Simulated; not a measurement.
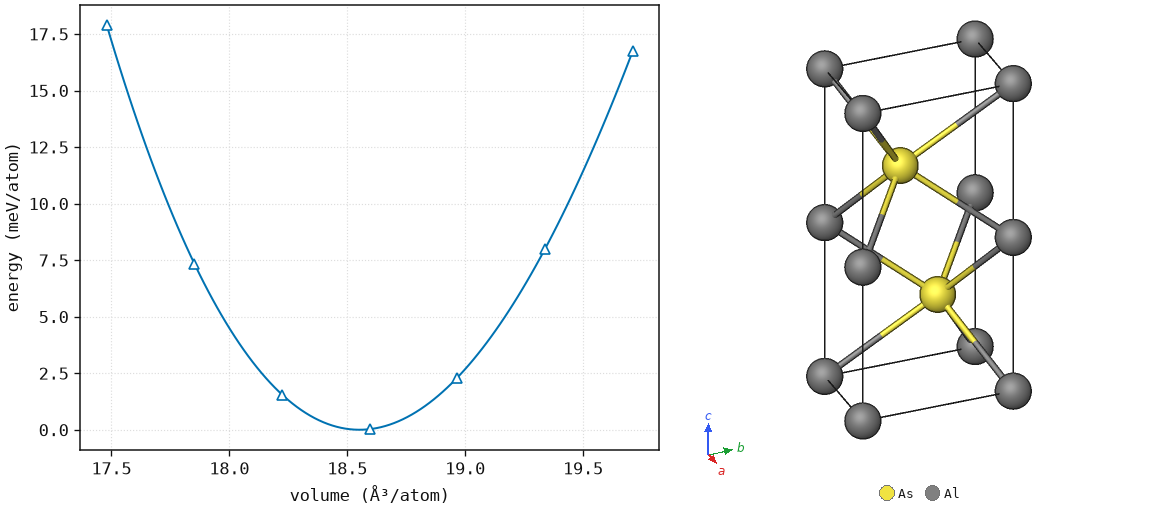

The figure shows the energy against volume for AlAs, space group P6_3/mmc (No. 194). The conventional cell is drawn beside the plot.

Starting cell:
```
CELL_PARAMETERS angstrom
3.78490 0.00000 0.00000
-1.89245 3.27782 0.00000
0.00000 0.00000 5.99550
ATOMIC_POSITIONS crystal
As 0.33333 0.66667 0.25000
As 0.66667 0.33333 0.75000
Al 0.00000 0.00000 0.00000
Al 0.00000 0.00000 0.50000
```

Calculation: plane-wave DFT, no spin polarisation; energies at scaled volumes of the given cell, shape and fractions fixed, counted from the fit's minimum, third-order Birch-Murnaghan fit. Level: PBE.

- k mesh: 8×8×5
- occupations: Fermi–Dirac
- smearing width: 0.05 eV
- potentials: built-in PAW
- wave cutoff: 420 eV
- density cutoff: 1680 eV

From this curve and the settings, what does the calculation give for the pressure at the same points?

The pressure falls from 5.65 GPa at volume 17.48 Å³/atom to −4.38 GPa at 19.71 Å³/atom, and changes sign near 18.55 Å³/atom.

```tsv
volume (Å³/atom)	pressure (GPa)
17.48	5.65
17.85	3.48
18.22	1.54
18.60	-0.19
18.97	-1.75
19.34	-3.14
19.71	-4.38
```

Caveats: the atomic fractions, and in a volume scan the shape, are frozen while scaling, which makes layered, chain and framework solids too stiff.

Timing: the PBE equation of state behind this (4 atoms in its input) took 43 s of wall time on 2 threads of Intel Xeon at 2.5 GHz (Skylake/Cascade Lake). The host was shared, so the time is rough. The program was a development build.
